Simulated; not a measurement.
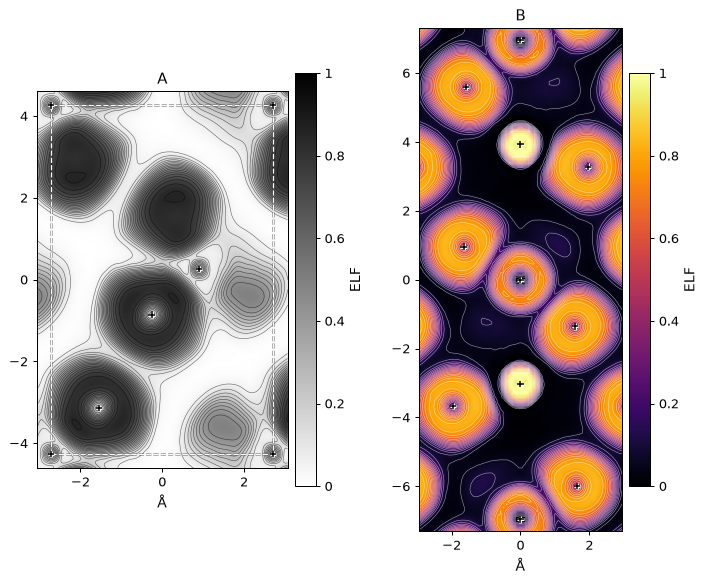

The electron localisation function of 2 systems, each on a plane through atoms (crosses mark nuclei in the plane).

All numbers below come from an electronic-structure code, Kohn-Sham DFT of a periodic cell, PBE, built-in PAW.

System 1: SiO2, the (110) plane of the conventional cell. Space group P3₂21; a cell that goes back to a database of computed crystals (as listed there, or changed since), not necessarily the ambient phase; computed pressure about 6 GPa in this cell.

System 2: LiTaO3, the (010) plane of the conventional cell. Space group R3c.

```xyz
30
Lattice="-2.5959 4.4962 0.0000 5.1917 0.0000 0.0000 0.0000 0.0000 -13.9214" Properties=species:S:1:pos:R:3 pbc="T T T"
Ta    0.0000    2.9975  -11.6065
Ta    0.0000    0.0000   -6.9660
Ta    2.5959    1.4987   -2.3256
Ta    2.5959    1.4987   -9.2863
Ta    0.0000    2.9975   -4.6458
Ta    0.0000    0.0000   -0.0053
O    -1.6502    3.2203  -12.5678
O     3.5416    0.2228   -7.9273
O     0.9457    1.7215   -3.2868
O     1.0180    4.3151  -12.5678
O     1.0180    1.3176   -7.9273
O    -1.5778    2.8163   -3.2868
O     0.6321    1.4570  -12.5678
O     3.2279    2.9557   -7.9273
O     0.6321    4.4544   -3.2868
O     1.5778    2.8163  -10.2475
O    -1.0181    4.3151   -5.6071
O     4.1737    1.3176   -0.9666
O    -0.6321    4.4544  -10.2475
O    -0.6321    1.4570   -5.6071
O     1.9638    2.9557   -0.9666
O    -0.9457    1.7215  -10.2475
O     1.6501    3.2203   -5.6071
O     1.6501    0.2228   -0.9666
Li    0.0000    0.0000  -10.8924
Li    2.5959    1.4987   -6.2518
Li    0.0000    2.9975   -1.6114
Li    2.5959    1.4987  -13.2125
Li    0.0000    2.9975   -8.5721
Li    0.0000    0.0000   -3.9317
```

Q: Match each panel to its system.

A: Panel A is system 1, SiO2: the plane holds Si and O. Si–O (1.62 Å): the ELF peaks at about 0.85 between the atoms; a short, strongly polar bond. Panel B is system 2, LiTaO3: the plane holds Ta, O and Li. Ta–O (1.92 Å): the ELF peaks at about 0.80 in the valence shell of O, 0.6 Å from its nucleus, and drops to about 0.25 between the two atoms (no shared electron pair shows on this line).

Wall-clock times: PBE single point (9 atoms), 2.6 s on 4 threads of Arm Neoverse V1; PBE cell relaxation (10 atoms), 20 s on 4 threads of Arm Neoverse V2. Launch command: `dft run input.yaml --threads 4 --pin off --max-ram 11264MiB --backend cpu --events-out ev --progress --plain --runs-dir out`. The times give a sense of scale, and aren't a controlled comparison. The hosts were shared, so the times are rough. The program was a development build.
